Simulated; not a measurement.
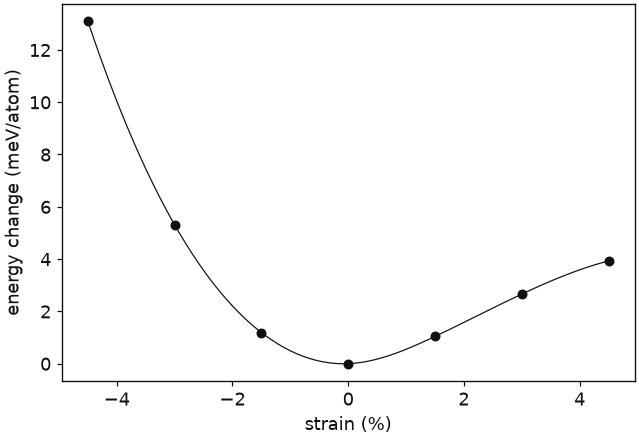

The picture above shows the energy change against strain.

Method: energy, stress and cell of a relaxed crystal along a series of strains, atoms and what the cell freedom names relaxed within the symmetry; stress is positive in compression; plane waves with PAW datasets, Γ-centred k mesh; energies extrapolated to zero smearing. Level: PBE, no spin polarisation.

> For which of these solids was it computed?
A. HgPd, P4/mmm (No. 123), 18.0 Å³/atom, strain kind uniaxial a
B. ZnCu, P4/mmm (No. 123), 13.0 Å³/atom, strain kind shear ca
C. Mg, I4/mmm (No. 139), 23.0 Å³/atom, strain kind shear ca

A, HgPd: energy change from 0.00 meV/atom to 13.10 meV/atom. The others give: ZnCu, energy change from 0.00 meV/atom to 2.42 meV/atom; Mg, energy change from 0.00 meV/atom to 7.41 meV/atom.

For HgPd, limits of the calculation: stress is not monotonic along the series.

For Mg, limits of the calculation: given cell holds a small stress on this mesh.

For ZnCu, limits of the calculation: given cell holds a small stress on this mesh.

Wall time of the runs with 2 atoms in the input: PBE single point (14 runs), 6.2 to 18 s each; PBE cell relaxation (6 runs), 80 to 88 s each. They ran on one thread (processor not recorded). This isn't a like-for-like benchmark. The program was a development build.
